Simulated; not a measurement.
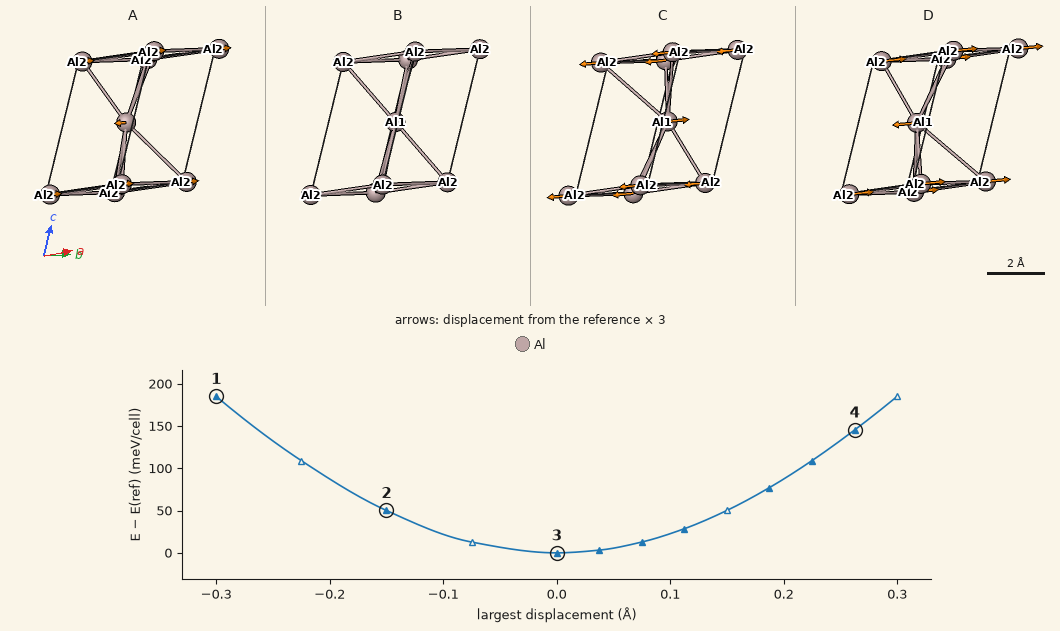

Crystalline Al (Fm-3m): a normal mode of wave vector (0, 0, 1/2) of the primitive cell, folded into a doubled cell, (one arbitrary combination within a set of 2 degenerate modes) is frozen in with the cell fixed, the amplitude being the largest displacement of an atom. The frames are shuffled; the numbered points of the plot belong to them. Hollow markers are points alike by symmetry, not computed again. The picture is a ball-and-stick view of the cell of the calculation, seen from a free direction. Orange arrows: displacements from the reference.

Computed with DFT PBE+D3(BJ), scalar-relativistic, plane waves, PAW. (plane-wave cutoff 420 eV; k-point mesh 24 × 24 × 24; occupations gaussian; smearing width 0.15 eV; no spin polarisation). Energies (free energies at the smearing named) are counted from the relaxed crystal.

Which frame belongs to which numbered point?

Point 1 is frame D (the amplitude −0.30 Å, 185.1 meV/cell); 2 is frame A (the amplitude −0.15 Å, 50.2 meV/cell); 3 is frame B (the amplitude 0.00 Å, 0.0 meV/cell); 4 is frame C (the amplitude 0.2625 Å, 145.4 meV/cell). The harmonic wavenumber of the mode is 152 cm⁻¹, a stable vibration. The lowest computed point lies at the amplitude 0.00 Å (0.0 meV/cell). The well is symmetric. At the highest point the shortest interatomic distance is 2.52 Å, against 2.82 Å in the reference.

Wall times, where recorded: PBE+D3(BJ) single point (9 runs, 2 atoms), 15 to 55 s each; PBE+D3(BJ) phonon run, 80 s. They ran on 2 threads of Intel Xeon at 2.7 GHz. Launch command: `dft run input.yaml --threads 2 --pin off --max-ram 5120MiB --backend cpu --events-out ev --progress --plain --runs-dir out`. This isn't a like-for-like benchmark. The hosts were shared with other jobs. The program was a development build.
